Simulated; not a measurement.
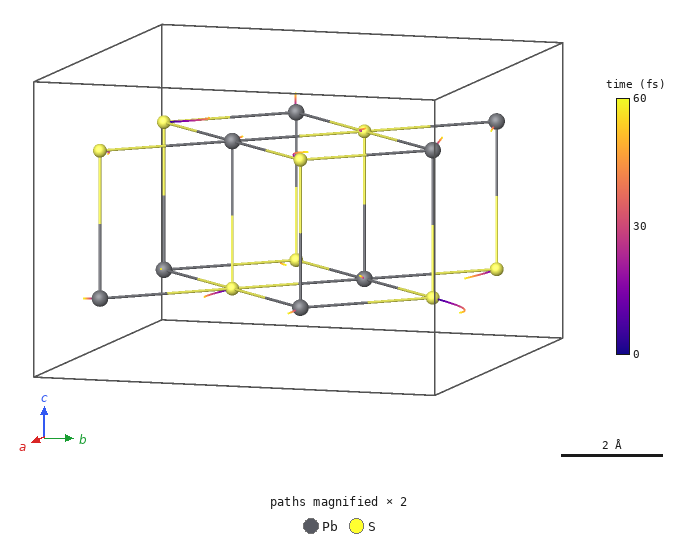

A Born-Oppenheimer molecular dynamics run of a 16-atom cell of PbS (built on the database structure type), 60 fs long. Lines trace each atom's path, coloured by time; spheres stand at the starting positions. The excursions are magnified 2 times. Seen slightly off an axis in the simulation cell.

Computed with DFT, PBE, plane waves, PAW. Set-up: plane-wave cutoff 420 eV; k-point mesh 2 × 2 × 2; Fermi-Dirac smearing 0.086 eV; Nosé-Hoover thermostat (NVT); set temperature 1000 K; time step 1.5 fs.

Input
```yaml
crystal:
  lattice:
    - [8.3969062117, 0.0, 0.0]
    - [0.0, 8.3970756195, 0.0]
    - [0.0, 0.0, 5.9549033865]
  atoms:
    - { symbol: Pb, position: [0.1248374589, 0.375, 0.7501601739] }
    - { symbol: Pb, position: [0.6248374589, 0.375, 0.7498398261] }
    - { symbol: Pb, position: [0.8751625411, 0.125, 0.2498398261] }
    - { symbol: Pb, position: [0.3751625411, 0.125, 0.2501601739] }
    - { symbol: S, position: [0.87533305, 0.125, 0.7502173244] }
    - { symbol: S, position: [0.37533305, 0.125, 0.7497826756] }
    - { symbol: S, position: [0.12466695, 0.375, 0.2497826756] }
    - { symbol: S, position: [0.62466695, 0.375, 0.2502173244] }
    - { symbol: Pb, position: [0.1248374589, 0.875, 0.7501601739] }
    - { symbol: Pb, position: [0.6248374589, 0.875, 0.7498398261] }
    - { symbol: Pb, position: [0.8751625411, 0.625, 0.2498398261] }
    - { symbol: Pb, position: [0.3751625411, 0.625, 0.2501601739] }
    - { symbol: S, position: [0.87533305, 0.625, 0.7502173244] }
    - { symbol: S, position: [0.37533305, 0.625, 0.7497826756] }
    - { symbol: S, position: [0.12466695, 0.875, 0.2497826756] }
    - { symbol: S, position: [0.62466695, 0.875, 0.2502173244] }
kpoints:
  mp_grid: { grid: [2, 2, 2] }
hamiltonian:
  xc: pbe
scf:
  occupations: { method: fermi_dirac, width: 0.086 }
md:
  ensemble: nvt_nose_hoover
  temperature: 1000
  timestep: 1.5
  n_steps: 40
  initial_velocities: maxwell_boltzmann
  seed: 9828
```

Launched with:
```bash
dft run input.yaml --threads 4 --pin off --max-ram 5529MiB --backend cpu --events-out ev --progress --plain --runs-dir out
```

Q: What do the traces tell about the motion?

A: In the second half of the run the atoms are, in the root-mean-square, this far from where they began (common drift taken out): S 0.28 Å, Pb 0.14 Å. The run lasts only 60 fs, too short to tell vibration from diffusion. The conserved quantity stays between −0.00025 and 0.039 meV per atom of its start. A straight-line fit has a slope that amounts to +0.039 meV per atom over 60 fs (under 0.1 % of the mean kinetic energy), and the ripple about it is under 0.1 % of the kinetic energy's fluctuation. With a drift under 2 % and a ripple under 7 %, the integration is accurate.

Time and hardware: the PBE dynamics run behind this (16 atoms in its input) took 2 min (wall time) on 4 threads of Arm Neoverse V1, with a peak memory of 1.4 GiB. The host was shared, and the program was a development build.
